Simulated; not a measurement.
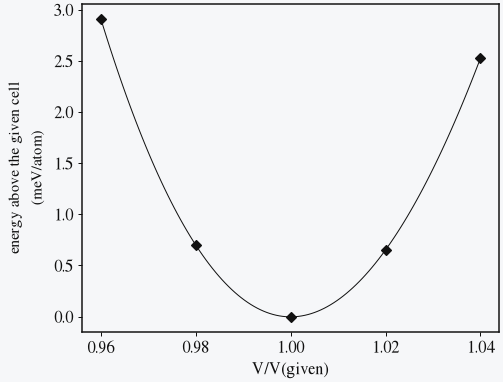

The picture above shows the energy above the given cell against V/V(given) for LiCl, space group Fm-3m (No. 225).

Starting cell:
```xyz
2
Lattice="0.0000 2.5752 2.5752 2.5752 0.0000 2.5752 2.5752 2.5752 0.0000" Properties=species:S:1:pos:R:3 pbc="T T T"
Li    0.0000    0.0000    0.0000
Cl    2.5752    2.5752    2.5752
```

Computed with an electronic-structure code: plane-wave density functional theory, PAW datasets, Gaussian smearing 0.05 eV: equation of state, the given cell scaled in volume with shape and atoms relaxed at each volume (as far as symmetry leaves them free); third-order Birch-Murnaghan fit. Level: PBE, no spin polarisation.

PAW set soft_2; wave cutoff 420 eV; k mesh 12×12×12; symmetry use detected.

V(given) is 17.08 Å³/atom.

From this curve and the settings, what does the calculation give for the pressure and gap on the k mesh at the same points?

The pressure falls from 1.417 GPa at V/V(given) 0.96 to −1.146 GPa at 1.04, and changes sign near 1.00. The gap on the k mesh stays open and runs from 6.493 eV at V/V(given) 0.96 to 6.043 eV at 1.04.

| V/V(given) | pressure (GPa) | gap on the k mesh (eV) |
| --- | --- | --- |
| 0.96 | 1.417 | 6.493 |
| 0.98 | 0.671 | 6.372 |
| 1.00 | 0.000 | 6.256 |
| 1.02 | −0.603 | 6.147 |
| 1.04 | −1.146 | 6.043 |

Time and hardware: 5 of the runs behind this (PBE single point; inputs of 2 atoms) needed 0.51 to 3.6 s of wall time each (median 0.58 s), on 4 threads of Arm Neoverse V1. Launch command: `dft run input.yaml --threads 4 --pin off --max-ram 7168MiB --backend cpu --events-out ev --progress --plain --runs-dir out`. The hosts were shared, so the times are rough. The program was a development build.
